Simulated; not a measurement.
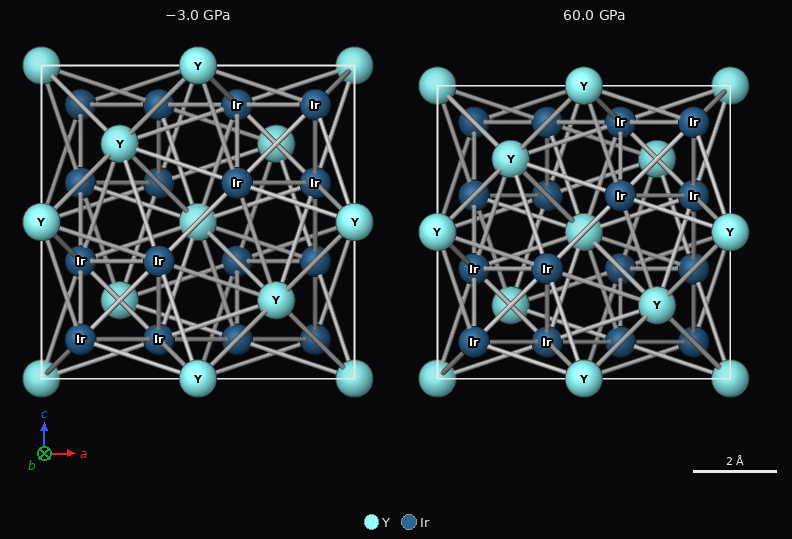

Crystalline YIr$_{2}$ (set up in Fd-3m), relaxed (cell and atoms) at several target pressures. The picture shows the first and the last member. A ball-and-stick model of the conventional cell (4 times the calculation's cell), seen along the b axis. Lengths and directions refer to the drawn axes.

Computed with an electronic-structure code: DFT r2SCAN, scalar-relativistic, plane waves, PAW. (plane-wave cutoff 500 eV; k-point mesh 8 × 8 × 8 at −3.0 to 30.0, 10 × 10 × 10 at 60.0 GPa; occupations gaussian; smearing width 0.1 eV; no spin polarisation; cell and atoms relaxed; force threshold 0.008 eV/Å)

```csv
pressure (GPa),volume (Å³/atom),a (Å)
−3.0,18.116,7.576
0.0,17.855,7.539
3.0,17.611,7.505
8.0,17.244,7.452
15.0,16.791,7.386
30.0,?,?
60.0,14.833,7.087
```

**Fill in the missing row.**

Murnaghan's form V = V₀(1 + B′P/B₀)^(−1/B′), with V₀ = 17.855 Å³ from the row at zero pressure, fits the other rows with B₀ = 214 GPa and B′ = 4.21 (largest miss 0.004 Å³). At 30.0 GPa it gives 17.855 × (1 + 4.21 × 30.0/214)^(−1/4.21) = 15.992 Å³ per atom. The calculation gives 15.996 Å³/atom (a = 7.268 Å). The estimate is 0.004 Å³/atom too low. From the first member to the last: Y–Y 3.280 → 3.069 Å, Ir–Y 3.141 → 2.938 Å, Ir–Ir 2.678 → 2.506 Å.

The whole series:

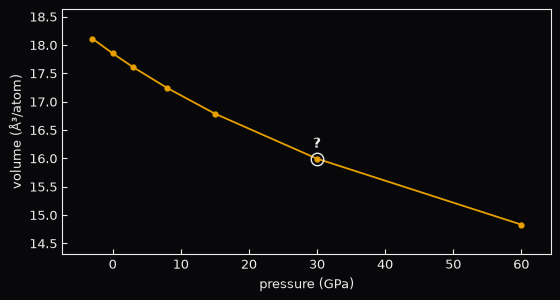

Each member starts from this one structure; whether another phase lies lower wasn't checked.

Run times: 7 of the runs behind this (inputs of 6 atoms) needed 2.1 to 3.2 min of wall time each (median 2.6 min), on one thread of Arm Neoverse N1. Of these: r2SCAN cell relaxation, 2.6 min. Launch command: `dft run input.yaml --threads 1 --pin off --max-ram 2560MiB --backend cpu --events-out ev --progress --plain --runs-dir out`. The hosts were shared, so the times are rough. The program was a development build.
